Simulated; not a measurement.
# Ti₆CO: geometry relaxation (part 2 of 2)

Ti₆CO (slab, 8 atoms in the cell); DFT PBE, scalar-relativistic, plane waves, PAW, PAW set soft_1, no spin polarisation; cutoff 420 eV, 6×6×1 k-mesh, Gaussian smearing of 0.1 eV. The structure derives from an entry of the Crystallography Open Database. The input holds or restrains some coordinates.

```
WARN: The output density's exchange-correlation potential varies sharply where the density is thin. Do not read a vacuum level from v_tot or v_xc, or from such a field of the output density. On a cell that repeats whose density bears no net charge and no dipole along the vacuum's axis use v_es (v_loc + v_h of the components); under efield.dipole_correction with no amplitude use v_es + v_field, which holds any external_charges[].barrier, or the levels of the report's work_function block, which leave it out; under a non-zero efield.amplitude the vacuum is tilted and has no level; on a cell that repeats and bears such a dipole with no correction it is tilted too, and efield.dipole_correction with no amplitude gives each side of its ramp a level where efield: is served; in a cell that repeats whose density bears a net charge (total_charge, or a fill off its count) it is curved and has none; of a slab under crystal.periodic whose density bears no net charge use v_es, which has a level on each side, short of where the two are joined; of another it falls or rises all the way out and has none; of a slab beside external_charges read slab_vacuum_level instead, which it has where they leave it neutral. The grid or the basis barely resolves most such structure, and the values can differ between equally converged runs; as a rule a tighter scf.convergence.dr2_threshold does not remove it. Where the density itself ripples (under the LDA too) a higher basis.ecutwfc lessens it. The files hold the spikes' plane waves up to the density's cutoff. Files: v_tot_of_output_density and the like, and their columns of v_z.tsv (output.write_potential); v_xc_of_output_density and the like, and their columns of v_comp_z.tsv (output.write_potential_components). Measured: with its Gaussian average of σ = 0.25 Å subtracted twice, the exchange-correlation potential is over 0.1 eV at 442 of the grid points where the equally averaged density (valence and model cores) is under 1e-3 e/Å³, and 0.501 eV at the most among them, at an averaged density of 8.9e-4 e/Å³. The input density's (outcome.potential() and, of a run that writes arrays, v_tot and v_xc) is over 0.1 eV, so measured, at 1880 points of its own thin density, 0.505 eV at the most. See output.write_potential in the manual, Limitations
SCF converged after 5 iterations
Free energy (F): -15811.354864 eV
Harris-Foulkes:  -15811.354864 eV  (|F-HF|=1.90e-7)
Internal energy: -15811.286465 eV  (E = F + TS)
E sigma→0 (E₀):  -15811.320665 eV
Entropy (-TS):   -0.068399 eV (-8.550 meV/atom)
Fermi energy:    0.898813 eV
Dipole field:    D = -0.089279 V/Å  (p = -0.191507 e·Å, saw-weighted, corrected)
Work function:   Φ+ = 5.3079 eV   Φ− = 3.4199 eV
Levels:          The Fermi level and band energies are counted from a zero that moves with the ramp; work functions are not
--- Per-component energies (eV) ---
  E_band       = -1912.328180
  E_kinetic    = 1937.149557
  E_local      = -62051.190066  (includes V_loc(G=0)·N_el)
  E_nonlocal   = 444.687982
  E_hartree    = 29935.671232
  E_xc         = -809.201063
  E_vxc        = -1013.287867  (∫ρ·V_xc dr)
  E_paw        = -6517.618736  (= ΣΔE_a)
  E_vpaw       = -1097.653738  (= ΣTr[D̂ρ^β])
  E_aug_tail   = 0.000323  (compensation charges beyond the density's cutoff)
  E_efield     = 0.008549  (sawtooth field / dipole correction)
  E_vefield    = -3.396208  (∫n·V_field dr)
  E_ewald      = 21249.205757
  E_smearing   = -0.068399  (= −TS)
  E_closure    = -0.000000  (closes the sum)
  Σ components = -15811.354864   (vs F -15811.354864, Δ=0.00e0)
--- Forces (eV/Å), atoms counted from 1 ---
  atom   1  Ti     0.00000000    -0.01241095     0.13574922
  atom   2  Ti    -0.00000000     0.09189597     0.27107370
  atom   3  Ti    -0.00000000     0.09713556    -0.87668382
  atom   4  Ti     0.00000000    -0.34225851    -0.17992502
  atom   5  Ti    -0.00000000     0.52548128     0.02783707
  atom   6  Ti     0.00000000    -0.23749827     0.62233904
  atom   7  C      0.00000000    -0.97063608     0.00438239
  atom   8  O     -0.00000000     0.84827461    -0.00495541
  max |Σ_I F_I| component: 1.83e-4 eV/Å
--- Band table (eV; the first three rows and the last of 13) ---
  k-point 0: bands = ["-56.1389", "-56.0290", "-55.5540", "-55.4162", "-55.3420", "-55.0575", "-32.5124", "-32.4612", "-32.4407", "-32.4288", "-32.2942", "-32.1925", "-31.9473", "-31.9280", "-31.9219", "-31.7866", "-31.7853", "-31.7583", "-31.6304", "-31.5049", "-31.5036", "-31.3110", "-31.3100", "-31.1950", "-21.6649", "-8.2970", "-5.2928", "-5.2194", "-4.8789", "-3.7130", "-1.6046", "-0.8615", "-0.8248", "0.0065", "0.0125", "0.0460", "0.3589", "0.3612", "0.4306", "0.5404", "0.5954", "0.8491", "0.8666", "1.3831", "1.5020", "1.5036", "1.8077", "2.1650", "2.6923", "2.7012"]
  k-point 1: bands = ["-56.1383", "-56.0286", "-55.5483", "-55.4153", "-55.3482", "-55.0592", "-32.5142", "-32.4666", "-32.4384", "-32.4331", "-32.2967", "-32.2003", "-31.9688", "-31.9626", "-31.8996", "-31.7702", "-31.7568", "-31.7400", "-31.6208", "-31.5090", "-31.4990", "-31.3325", "-31.3113", "-31.1931", "-21.6635", "-8.2748", "-5.2410", "-5.2321", "-4.9209", "-3.4838", "-1.4852", "-0.7876", "-0.7074", "-0.2763", "-0.0847", "0.0739", "0.1528", "0.3926", "0.4145", "0.7061", "0.7314", "0.9488", "1.0772", "1.4304", "1.5007", "1.5380", "2.0605", "2.1267", "2.5658", "2.6840"]
  k-point 2: bands = ["-56.1371", "-56.0277", "-55.5363", "-55.4112", "-55.3634", "-55.0627", "-32.5178", "-32.4753", "-32.4419", "-32.4349", "-32.2992", "-32.2161", "-31.9963", "-31.9946", "-31.8461", "-31.7800", "-31.7254", "-31.7132", "-31.5938", "-31.5326", "-31.4884", "-31.3579", "-31.3125", "-31.1892", "-21.6608", "-8.2320", "-5.2572", "-5.1654", "-4.9904", "-2.8034", "-1.2243", "-0.8547", "-0.7926", "-0.3105", "-0.2037", "0.1407", "0.2567", "0.3290", "0.4403", "0.7577", "0.8873", "1.0513", "1.2241", "1.4945", "1.5969", "1.6424", "2.0109", "2.1326", "2.5137", "2.6197"]
  k-point 12: bands = ["-56.1365", "-56.0273", "-55.5302", "-55.4048", "-55.3754", "-55.0645", "-32.5240", "-32.4755", "-32.4553", "-32.4251", "-32.3060", "-32.2041", "-32.0404", "-31.9541", "-31.8455", "-31.7960", "-31.7356", "-31.7027", "-31.5799", "-31.5310", "-31.4841", "-31.3620", "-31.3124", "-31.1836", "-21.6565", "-8.1104", "-5.4930", "-5.0073", "-4.8184", "-2.1331", "-1.2622", "-1.0413", "-0.8776", "-0.5765", "-0.1678", "0.0439", "0.1378", "0.5002", "0.6679", "0.6985", "0.7982", "0.9736", "1.0776", "1.2941", "1.4431", "1.7214", "1.7964", "2.1322", "2.4372", "2.6119"]
--- Relaxed structure (4 steps of the walk, 4 accepted, 0 SCFs on fresh bases) ---
  F+E_penalty+E_count = -15811.35486421 eV   max|allowed force component| = 4.955e-3 eV/Å
  atoms:
    - { symbol: Ti, position: [0.6666666666500001, 0.3333333332999999, 0.1891537295] }
    - { symbol: Ti, position: [0.3333333333499999, 0.6666666666999999, 0.23359230259999997] }
    - { symbol: Ti, position: [0.0, 0.0, 0.2780308757] }
    - { symbol: Ti, position: [0.6666666666500001, 0.3333333332999999, 0.3170744258] }
    - { symbol: Ti, position: [0.3333333333499999, 0.6666666666999999, 0.3515531811] }
    - { symbol: Ti, position: [0.0, 0.0, 0.4018013304] }
    - { symbol: C, position: [0.44444444445, 0.8888888888999998, 0.437167415346873] }
    - { symbol: O, position: [0.44444444445, 0.8888888888999998, 0.4943566014484703] }
```

Trajectory as extended XYZ (Å, eV, eV/Å), 4 frames, from step=1 to step=4:
```
8
Lattice="4.6037 0.0000 0.0000 -2.3019 3.9870 0.0000 0.0000 0.0000 21.1468" Properties=species:S:1:pos:R:3:forces:R:3 step=1 energy=-15811.15715
Ti    2.3019    1.3290    4.0000    0.0000  -0.0168   0.1476
Ti    0.0000    2.6580    4.9397    0.0000   0.0845   0.2821
Ti    0.0000    0.0000    5.8795    0.0000   0.0971  -0.9029
Ti    2.3019    1.3290    6.7051    0.0000  -0.3738  -0.1410
Ti    0.0000    2.6580    7.4342    0.0000   0.1858  -0.9285
Ti    0.0000    0.0000    8.4968    0.0000  -0.2678   0.3521
C     0.0000    3.5440    9.1768    0.0000  -0.7304  -4.5260
O     0.0000    3.5440   10.3268    0.0000   1.0214   5.7173
8
Lattice="4.6037 0.0000 0.0000 -2.3019 3.9870 0.0000 0.0000 0.0000 21.1468" Properties=species:S:1:pos:R:3:forces:R:3 step=2 energy=-15811.34873
Ti    2.3019    1.3290    4.0000    0.0000  -0.0132   0.1383
Ti    0.0000    2.6580    4.9397    0.0000   0.0910   0.2725
Ti    0.0000    0.0000    5.8795    0.0000   0.0978  -0.8829
Ti    2.3019    1.3290    6.7051    0.0000  -0.3494  -0.1731
Ti    0.0000    2.6580    7.4342    0.0000   0.4689  -0.1433
Ti    0.0000    0.0000    8.4968    0.0000  -0.2433   0.5728
C     0.0000    3.5440    9.2311    0.0000  -0.9315  -0.6746
O     0.0000    3.5440   10.4296    0.0000   0.8801   0.8879
8
Lattice="4.6037 0.0000 0.0000 -2.3019 3.9870 0.0000 0.0000 0.0000 21.1468" Properties=species:S:1:pos:R:3:forces:R:3 step=3 energy=-15811.35479
Ti    2.3019    1.3290    4.0000    0.0000  -0.0125   0.1363
Ti    0.0000    2.6580    4.9397    0.0000   0.0922   0.2719
Ti    0.0000    0.0000    5.8795    0.0000   0.0971  -0.8771
Ti    2.3019    1.3290    6.7051    0.0000  -0.3426  -0.1806
Ti    0.0000    2.6580    7.4342    0.0000   0.5223   0.0173
Ti    0.0000    0.0000    8.4968    0.0000  -0.2375   0.6171
C     0.0000    3.5440    9.2441    0.0000  -0.9698  -0.0837
O     0.0000    3.5440   10.4521    0.0000   0.8506   0.0979
8
Lattice="4.6037 0.0000 0.0000 -2.3019 3.9870 0.0000 0.0000 0.0000 21.1468" Properties=species:S:1:pos:R:3:forces:R:3 step=4 energy=-15811.35486
Ti    2.3019    1.3290    4.0000    0.0000  -0.0124   0.1357
Ti    0.0000    2.6580    4.9397    0.0000   0.0919   0.2711
Ti    0.0000    0.0000    5.8795    0.0000   0.0971  -0.8767
Ti    2.3019    1.3290    6.7051    0.0000  -0.3423  -0.1799
Ti    0.0000    2.6580    7.4342    0.0000   0.5255   0.0278
Ti    0.0000    0.0000    8.4968    0.0000  -0.2375   0.6223
C     0.0000    3.5440    9.2447    0.0000  -0.9706   0.0044
O     0.0000    3.5440   10.4541    0.0000   0.8483  -0.0050
```

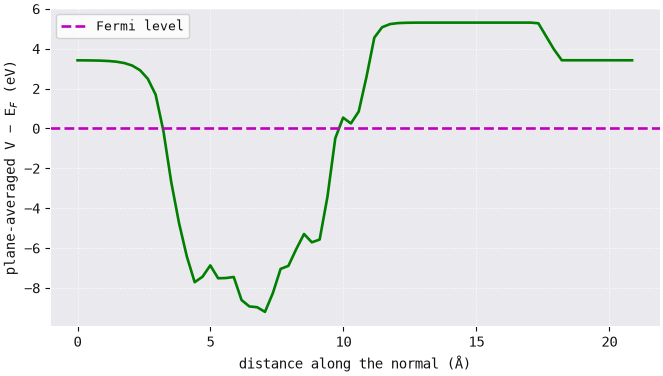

**Figure 1.** Plane average of the electrostatic potential energy of an electron across the cell, from the Fermi level. The vacuum level lies 5.31 eV above the Fermi level on the upper side and 3.42 eV on the lower.

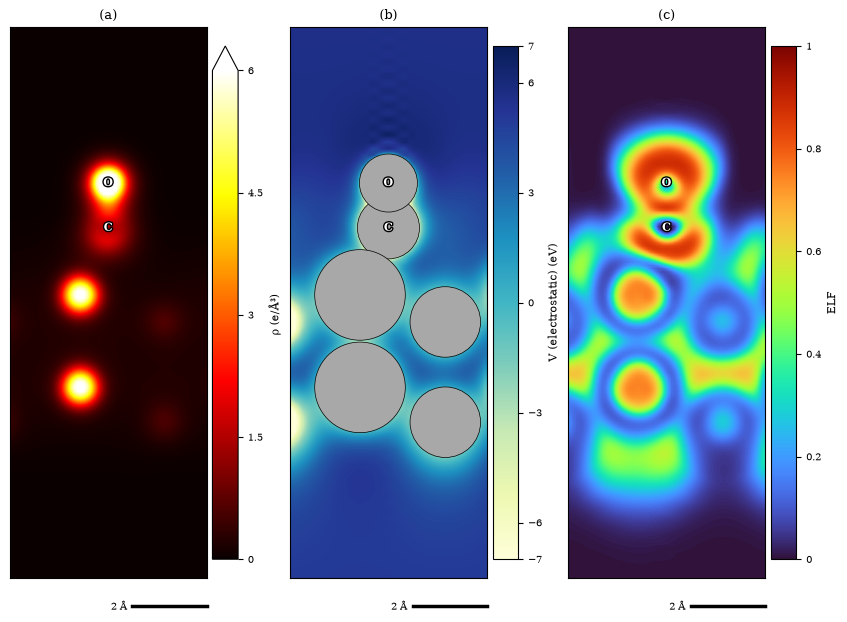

**Figure 2.** (a) valence electron density; (b) electrostatic potential energy of an electron; (c) ELF on the (11̄0) plane of the calculation cell, a cut from vacuum to vacuum. Grey discs, where drawn, cover atomic cores. The section cuts through C and O sites. C–O (1.21 Å): ρ at the midpoint is about 3.4 e/Å³; the ELF peaks at about 0.85 between the atoms (inside overlapping PAW spheres, so only a guide); a double or triple bond. The density dies away to nearly zero in the vacuum. In a PAW calculation such maps are meaningful between the atoms, not at the nuclei.

This output came from the following input.

Input:
```yaml
crystal:
  lattice:
    - [4.6037402187, 0.0, 0.0]
    - [-2.3018701094, 3.9869559818, 0.0]
    - [0.0, 0.0, 21.1468206855]
  atoms:
    - { symbol: Ti, position: [0.6666666667, 0.3333333333, 0.1891537295] }
    - { symbol: Ti, position: [0.3333333333, 0.6666666667, 0.2335923026] }
    - { symbol: Ti, position: [0.0, 0.0, 0.2780308757] }
    - { symbol: Ti, position: [0.6666666667, 0.3333333333, 0.3170744258] }
    - { symbol: Ti, position: [0.3333333333, 0.6666666667, 0.3515531811] }
    - { symbol: Ti, position: [0.0, 0.0, 0.4018013304] }
    - { symbol: C, position: [0.4444444444, 0.8888888889, 0.4339574644] }
    - { symbol: O, position: [0.4444444444, 0.8888888889, 0.4883391617] }
basis:
  ecutwfc: 420
kpoints:
  mp_grid: { grid: [6, 6, 1] }
hamiltonian:
  xc: pbe
  pseudopotentials: { kind: paw, paw: { folder: soft_1 } }
scf:
  occupations: { method: gaussian, width: 0.1 }
output:
  forces: true
  eigenvalues: true
  write_density: true
  write_potential: true
  elf: true
  volumetric_format: npy
relax:
  adjacent_minimum: "off"
  f_tol: 0.025
  max_steps: 16
  constraints: [{ sites: [0, 1, 2, 3, 4, 5] }, { sites: [6, 7], fix: xy }]
efield:
  axis: 3
  dipole_correction: true
  ramp_width: 0.04
```

Command:
```bash
dft run input.yaml --threads 1 --pin off --max-ram 3072MiB --backend cpu --events-out ev --progress --plain --runs-dir out
```

Key numbers:

- outcome: converged under the restraints of the input
- electrons treated: 82
- free energy: −15811.3549 eV
- work function, top face: 5.31 eV
- work function, bottom face: 3.42 eV
- Fermi energy: 0.899 eV
- gap on the k-point mesh: none (metallic)
- final volume: 388.15 Å³
- work function (upper face): 5.31 eV
- largest force (length of the vector) at the end, held atoms and coordinates included: 0.971 eV/Å
- hardware: 1 thread of AMD EPYC (Zen 5), 32 GiB of memory available, shared host
- wall time: 32 s
- peak memory: 0.67 GiB

Remarks:

The program warns: the exchange-correlation potential is rough where the density is thin.
